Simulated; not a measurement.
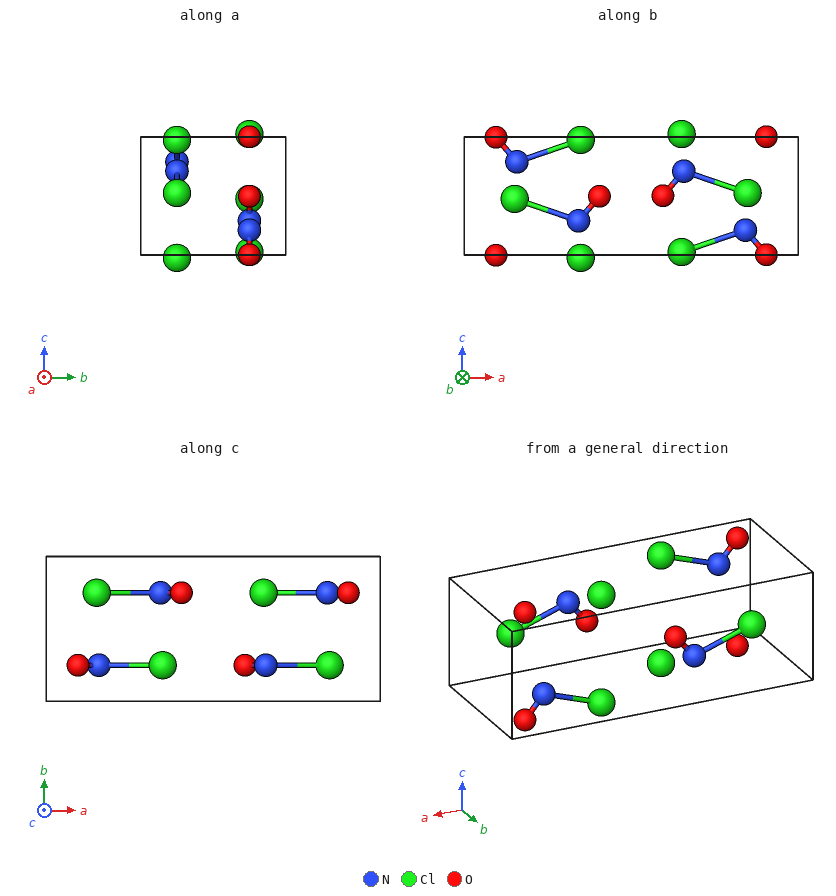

We look at a ball-and-stick model of the crystal along the a axis, along the b axis, along the c axis and from a general direction. Thin lines show the conventional unit cell, with boundary atoms drawn in all their periodic places.

Unit-cell dimensions: a = 11.44 Å, b = 4.96 Å, c = 4.04 Å, α = 90.00°, β = 90.00°, γ = 90.00°.

Sticks mark Cl–N up to 2.66 Å, N–O up to 1.59 Å (cut-off distances).

Formula?

Answer. NClO. The cell holds 4 N, 4 Cl, 4 O, counting shared atoms by their share.

Name the space group.

Answer. Pnma (No. 62), with N on 4c, Cl on 4c and O on 4c.

Is the bonded network molecular, chain-like, layered or three-dimensional?

Answer. The bonds build separate NClO groups.

It goes back to a structure listed in the Materials Project. Atoms and cell were optimised with DFT r2SCAN, scalar-relativistic, plane waves, PAW.

Run time: the r2SCAN cell relaxation behind this (12 atoms in its input) took 15 min of wall time on one thread of Arm Neoverse V1, with a peak memory of 1.2 GiB. The host was shared, and the program was a development build.
